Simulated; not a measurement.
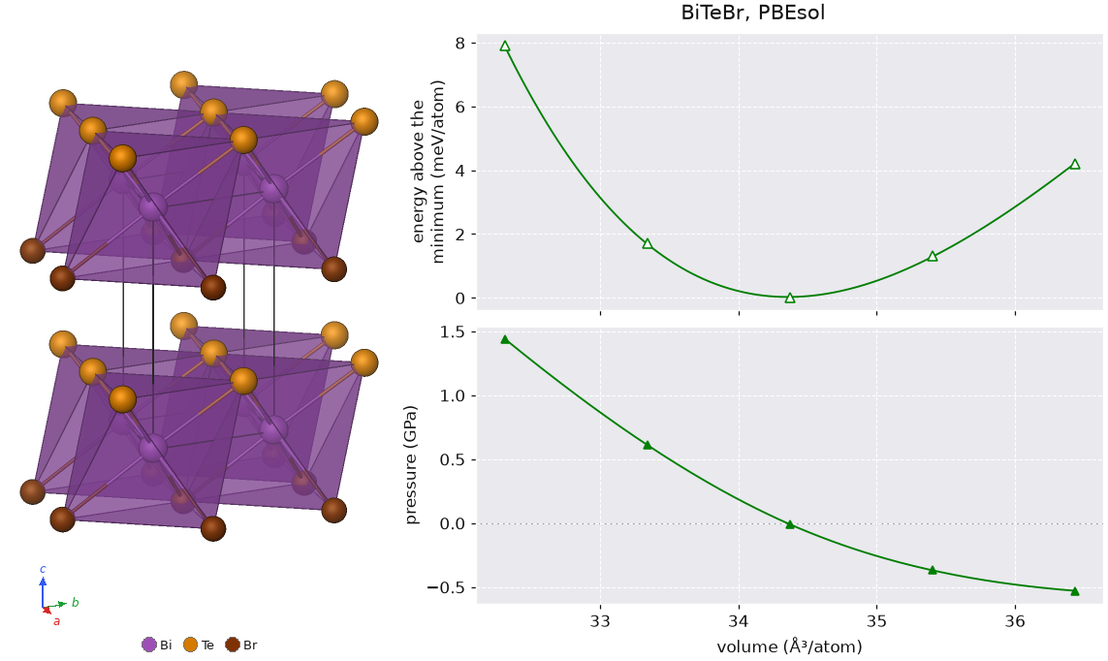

The picture above shows the energy above the minimum and pressure against volume for BiTeBr, space group P3m1 (No. 156). The conventional cell is drawn beside the plot.

Cell as given: a = 4.265 Å, b = 4.265 Å, c = 6.546 Å, α = 90.00°, β = 90.00°, γ = 120.00°; 3 atoms.

How it was computed, with an electronic-structure code: third-order Birch-Murnaghan fit to density functional energies at scaled volumes of the given relaxed cell, shape and atoms relaxed at each volume; energies count from the fitted minimum; plane waves with PAW datasets, Γ-centred k mesh. Level: PBEsol, no spin polarisation.

- wave cutoff: 420 eV
- k mesh: 6×6×4
- occupations: Gaussian
- smearing width: 0.02 eV

> Give the fitted equation-of-state parameters.

A third-order Birch–Murnaghan fit gives V0 = 34.36 Å³/atom, B0 = 15.1 GPa.

> Read off the course of the pressure.

It falls from 1.44 GPa at volume 32.310 Å³/atom to −0.53 GPa at 36.434 Å³/atom, and changes sign near 34.4 Å³/atom.

Caveats: pressure derivative unusual.

The computed values:

```json
{"volume (Å³/atom)": "32.310", "energy above the minimum (meV/atom)": "7.9", "pressure (GPa)": "1.44"}
{"volume (Å³/atom)": "33.341", "energy above the minimum (meV/atom)": "1.7", "pressure (GPa)": "0.61"}
{"volume (Å³/atom)": "34.372", "energy above the minimum (meV/atom)": "0.0", "pressure (GPa)": "-0.01"}
{"volume (Å³/atom)": "35.403", "energy above the minimum (meV/atom)": "1.3", "pressure (GPa)": "-0.37"}
{"volume (Å³/atom)": "36.434", "energy above the minimum (meV/atom)": "4.2", "pressure (GPa)": "-0.53"}
```

Wall-clock times with 3 atoms in the input, where recorded: PBEsol cell relaxation, 33 s on one thread of Intel Xeon Platinum 8488C (Sapphire Rapids); PBEsol fixed-volume relaxation (4 runs), 30 to 47 s each on one thread of Arm Neoverse V1. Launch command of the longest: `dft run input.yaml --threads 1 --pin off --max-ram 2560MiB --backend cpu --events-out ev --progress --plain --runs-dir out`. This isn't a like-for-like benchmark. The hosts were shared, and the program was a development build.
